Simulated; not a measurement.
Run report: W₃O₈, single-point calculation (part 2 of 2)

W₃O₈ (slab, 22 atoms in the cell); DFT PBE, scalar-relativistic, plane waves, PAW, no spin polarisation; cutoff 420 eV, 5×5×1 k-mesh, Gaussian smearing of 0.05 eV. The structure derives from an entry of the Crystallography Open Database. It belongs to a series of runs on one base structure; here: (0 0 1) slab cut from the bulk.

Output, continued
```
  k-point 0: bands = ["-74.4389", "-74.4389", "-74.3550", "-74.3550", "-74.2778", "-74.2774", "-38.9806", "-38.9806", "-38.7168", "-38.7168", "-38.7168", "-38.7168", "-38.6934", "-38.6894", "-38.6341", "-38.6341", "-38.6340", "-38.6340", "-38.5500", "-38.5500", "-38.4829", "-38.4829", "-38.4558", "-38.4558", "-18.4819", "-18.4690", "-17.9408", "-17.8611", "-17.8611", "-17.4118", "-17.2704", "-17.2210", "-16.8622", "-16.8382", "-16.7618", "-16.7618", "-16.7618", "-16.7618", "-16.1129", "-16.1129", "-7.1033", "-7.1032", "-6.8711", "-6.8603", "-6.6193", "-6.3674", "-5.6743", "-5.5864", "-5.5854", "-5.4880", "-5.0553", "-5.0378", "-5.0378", "-4.6979", "-4.6979", "-4.2046", "-4.0292", "-4.0292", "-3.9771", "-3.1705", "-3.1705", "-2.9914", "-2.9914", "-2.8729", "-2.8075", "-2.8075", "-2.6017", "-2.5945", "-2.5945", "-2.1014", "-2.1014", "-1.8849", "-1.8849", "-1.7991", "-1.7023", "-1.6969", "-1.3761", "-1.3761", "-1.3759", "-1.3759", "-0.9427", "-0.7632", "-0.7632", "-0.5326", "-0.5326", "-0.2666", "-0.2663", "0.3764", "0.7880", "0.7882", "1.0795", "1.4733", "1.4733", "1.5938", "1.7225", "1.7805", "1.7805", "3.2719", "3.2719", "4.3153", "4.3323", "4.7035", "4.7035", "4.7379", "4.7379", "4.8205", "5.2198", "5.3643", "5.3643", "5.4866", "5.4868", "5.5341"]
  k-point 1: bands = ["-74.4389", "-74.4389", "-74.3550", "-74.3550", "-74.2778", "-74.2774", "-38.9807", "-38.9806", "-38.7112", "-38.7112", "-38.7111", "-38.7111", "-38.6931", "-38.6899", "-38.6400", "-38.6400", "-38.6399", "-38.6399", "-38.5437", "-38.5436", "-38.4894", "-38.4894", "-38.4557", "-38.4557", "-18.3494", "-18.3346", "-17.8273", "-17.7719", "-17.7718", "-17.4303", "-17.2457", "-17.1314", "-16.9889", "-16.9603", "-16.8871", "-16.8870", "-16.8481", "-16.8086", "-16.3007", "-16.2398", "-6.7662", "-6.7661", "-6.5197", "-6.5039", "-6.2793", "-6.0252", "-5.6579", "-5.5254", "-5.3590", "-5.3578", "-4.9430", "-4.9414", "-4.8314", "-4.6760", "-4.6280", "-4.3028", "-4.0240", "-3.9900", "-3.9699", "-3.5381", "-3.4528", "-3.2775", "-3.2533", "-3.2073", "-3.1245", "-3.0455", "-2.9266", "-2.8350", "-2.7106", "-2.5018", "-2.1753", "-2.1697", "-2.1409", "-1.9857", "-1.8292", "-1.6258", "-1.6041", "-1.5915", "-1.5474", "-1.4208", "-1.4159", "-0.9266", "-0.8631", "-0.6232", "-0.5465", "-0.4410", "-0.4310", "0.1990", "1.5305", "1.5326", "1.6259", "1.6690", "1.7635", "1.8615", "1.8780", "1.9581", "2.0553", "3.3727", "3.4507", "4.1169", "4.2567", "4.4466", "4.5043", "4.5241", "4.5806", "4.9840", "4.9897", "5.0983", "5.2604", "5.2783", "5.3427", "5.4836"]
  k-point 2: bands = ["-74.4389", "-74.4389", "-74.3550", "-74.3550", "-74.2776", "-74.2775", "-38.9808", "-38.9807", "-38.6996", "-38.6996", "-38.6990", "-38.6990", "-38.6923", "-38.6910", "-38.6522", "-38.6522", "-38.6521", "-38.6521", "-38.5269", "-38.5269", "-38.5062", "-38.5062", "-38.4555", "-38.4555", "-17.9876", "-17.9634", "-17.5715", "-17.5591", "-17.5255", "-17.5254", "-17.4518", "-17.3384", "-17.1901", "-17.1901", "-17.1109", "-16.8838", "-16.8524", "-16.8219", "-16.7220", "-16.5462", "-5.8720", "-5.8715", "-5.7811", "-5.7336", "-5.5878", "-5.4517", "-5.3852", "-5.1451", "-4.8962", "-4.8665", "-4.8251", "-4.7690", "-4.6747", "-4.6620", "-4.5378", "-4.4869", "-4.2764", "-4.2380", "-4.1070", "-3.9876", "-3.9072", "-3.9036", "-3.7767", "-3.6393", "-3.5927", "-3.5097", "-3.4909", "-3.4516", "-3.3715", "-3.2431", "-3.1133", "-2.9486", "-2.9245", "-2.6144", "-1.7729", "-1.7258", "-1.6089", "-1.5909", "-1.2483", "-1.2259", "-1.1355", "-0.8766", "-0.8400", "-0.8135", "-0.7801", "-0.7500", "-0.5005", "-0.1981", "1.7291", "1.7826", "2.1235", "2.2397", "2.5764", "2.6240", "2.7834", "2.7850", "3.1505", "3.5189", "3.6505", "3.7473", "3.9195", "3.9920", "3.9929", "4.0636", "4.2329", "4.4067", "4.4169", "4.5136", "4.7327", "4.7382", "5.7054", "6.0171"]
  k-point 5: bands = ["-74.4389", "-74.4389", "-74.3550", "-74.3550", "-74.2776", "-74.2776", "-38.9806", "-38.9806", "-38.7201", "-38.7201", "-38.7143", "-38.7143", "-38.6916", "-38.6913", "-38.6371", "-38.6371", "-38.6311", "-38.6311", "-38.5536", "-38.5472", "-38.4861", "-38.4797", "-38.4557", "-38.4557", "-18.1670", "-18.1566", "-18.0468", "-18.0350", "-17.6568", "-17.5749", "-17.2507", "-17.2037", "-16.9577", "-16.9467", "-16.8395", "-16.8334", "-16.7964", "-16.7964", "-16.2971", "-16.1483", "-7.0109", "-7.0058", "-6.6731", "-6.6656", "-6.5157", "-6.1771", "-5.5976", "-5.5721", "-5.0789", "-4.9665", "-4.7091", "-4.6494", "-4.1344", "-4.0281", "-4.0215", "-4.0143", "-3.9737", "-3.8490", "-3.5381", "-3.5159", "-3.4819", "-3.3680", "-3.1080", "-3.0170", "-3.0131", "-3.0081", "-2.8732", "-2.6890", "-2.5668", "-2.5661", "-2.5253", "-2.3216", "-2.2557", "-2.2209", "-2.1823", "-2.0762", "-1.9939", "-1.9272", "-1.8415", "-1.8324", "-1.8089", "-1.7905", "-1.5135", "-1.3660", "-1.2010", "-1.1909", "-0.6101", "-0.5691", "1.5666", "1.7881", "1.8016", "1.8242", "1.8354", "2.0345", "3.3161", "3.4556", "3.7432", "3.7446", "4.0888", "4.0898", "4.1320", "4.2688", "4.3574", "4.4777", "4.4857", "4.4883", "4.6727", "4.7060", "5.2549", "5.5078", "5.9049", "6.0460"]
```

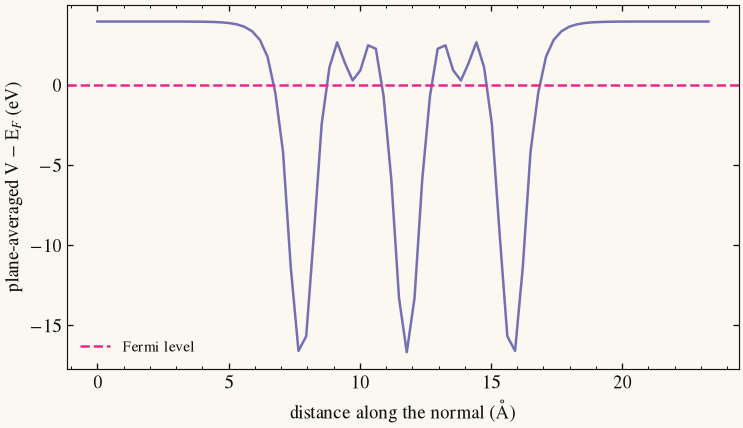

*Plane average of the electrostatic potential energy of an electron across the cell, from the Fermi level.*

The vacuum level lies 3.94 eV above the Fermi level.

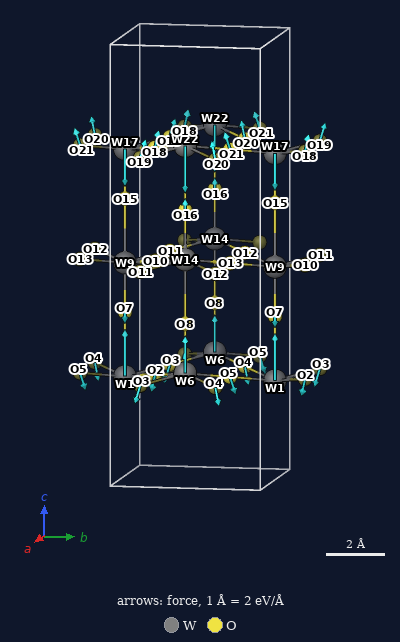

*Forces on the atoms as teal arrows (ball-and-stick view of the cell of the calculation, with the vacuum cut short, seen slightly off an axis; neighbours outside the cell are drawn fainter; atoms are numbered from 1 in the order of the input).*

The largest act on W1, W22 (3.39 eV/Å); W6, W17 (2.70 eV/Å); O2, O3, O4, O5, O18, O19 and 2 more (1.43 eV/Å). The geometry is not a stationary point of this energy.

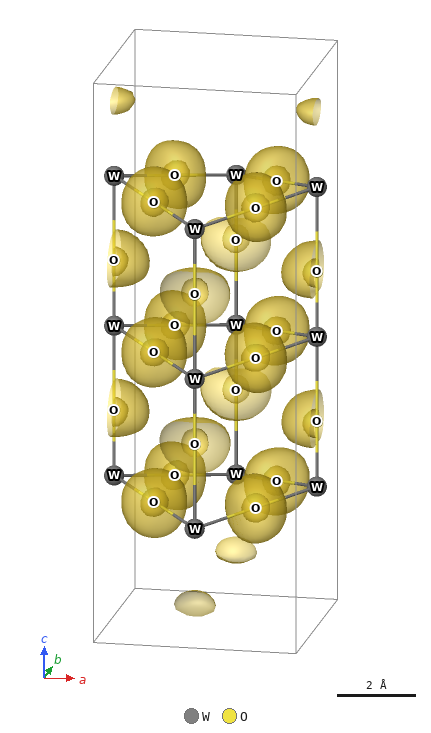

*Isosurface of the electron localisation function at 0.7 (yellow), seen slightly off an axis. Only the valence region is drawn (cores and ρ < 0.01 e/Å³ removed). Sticks mark near contacts.*

Profiles from the grid: W–O (1.75 Å): the ELF peaks at about 0.75 in the valence shell of O, 0.5 Å from its nucleus, and drops to about 0.30 between the two atoms. W–O (1.91 Å): the ELF peaks at about 0.80 in the valence shell of O, 0.6 Å from its nucleus, and drops to about 0.20 between the two atoms (a polar contact without a shared pair, in a metal). The fields are those of the smooth PAW valence density.

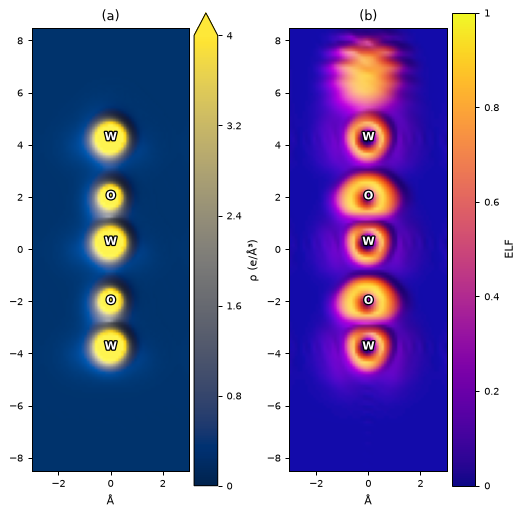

*(a) valence pseudo-density; (b) electron localisation function on the (100) plane of the calculation cell, a cut from vacuum to vacuum.*

W–O (1.75 Å): ρ is about 1.7 e/Å³ halfway; the ELF peaks at about 0.75 in the valence shell of O, 0.5 Å from its nucleus, and drops to about 0.35 between the two atoms. The density dies away to nearly zero in the vacuum. The strong features right at W lie inside the PAW spheres (semicore, d or f shells) and say nothing about bonding.

This output came from the following input.

Input file
```yaml
crystal:
  lattice:
    - [5.3429800204, 0.0, 0.0]
    - [0.0, 5.3429800204, 0.0]
    - [0.0, 0.0, 23.5803056605]
  atoms:
    - { symbol: W, position: [0.5, 0.0, 0.3180620348] }
    - { symbol: O, position: [0.75, 0.25, 0.3297479289] }
    - { symbol: O, position: [0.25, 0.25, 0.3297479289] }
    - { symbol: O, position: [0.25, 0.75, 0.3297479289] }
    - { symbol: O, position: [0.75, 0.75, 0.3297479289] }
    - { symbol: W, position: [0.0, 0.5, 0.341433823] }
    - { symbol: O, position: [0.5, 0.0, 0.4140268224] }
    - { symbol: O, position: [0.0, 0.5, 0.4157211065] }
    - { symbol: W, position: [0.5, 0.0, 0.4883141059] }
    - { symbol: O, position: [0.75, 0.25, 0.5] }
    - { symbol: O, position: [0.25, 0.25, 0.5] }
    - { symbol: O, position: [0.25, 0.75, 0.5] }
    - { symbol: O, position: [0.75, 0.75, 0.5] }
    - { symbol: W, position: [0.0, 0.5, 0.5116858941] }
    - { symbol: O, position: [0.5, 0.0, 0.5842788935] }
    - { symbol: O, position: [0.0, 0.5, 0.5859731776] }
    - { symbol: W, position: [0.5, 0.0, 0.658566177] }
    - { symbol: O, position: [0.75, 0.25, 0.6702520711] }
    - { symbol: O, position: [0.25, 0.25, 0.6702520711] }
    - { symbol: O, position: [0.25, 0.75, 0.6702520711] }
    - { symbol: O, position: [0.75, 0.75, 0.6702520711] }
    - { symbol: W, position: [0.0, 0.5, 0.6819379652] }
basis:
  ecutwfc: 420
kpoints:
  mp_grid: { grid: [5, 5, 1] }
hamiltonian:
  xc: pbe
scf:
  occupations: { method: gaussian, width: 0.05 }
output:
  forces: true
  stress: true
  eigenvalues: true
  write_density: true
  write_potential: true
  elf: true
  volumetric_format: npy
efield:
  axis: 3
  dipole_correction: true
  ramp_width: 0.04
```

Launched with:
```bash
dft run input.yaml --threads 2 --pin off --max-ram 5120MiB --backend cpu --events-out ev --progress --plain --runs-dir out
```

Summary

```json
{"quantity": "outcome", "value": "converged"}
{"quantity": "electrons treated", "value": "180"}
{"quantity": "free energy", "value": "−71388.3558 eV"}
{"quantity": "work function, top face", "value": "3.94 eV"}
{"quantity": "work function, bottom face", "value": "3.94 eV"}
{"quantity": "Fermi energy", "value": "1.751 eV"}
{"quantity": "gap on the k-point mesh", "value": "none (metallic)"}
{"quantity": "work function (upper face)", "value": "3.94 eV"}
{"quantity": "largest force (length of the vector)", "value": "3.391 eV/Å"}
{"quantity": "hardware", "value": "2 threads of Intel Xeon (Granite Rapids), 32 GiB of memory available, shared host"}
{"quantity": "wall time", "value": "23 s (CPU time 42 s)"}
{"quantity": "peak memory", "value": "1.3 GiB"}
```

The program warns: the exchange-correlation potential is rough where the density is thin. Spin–orbit coupling is left out, which matters for W.
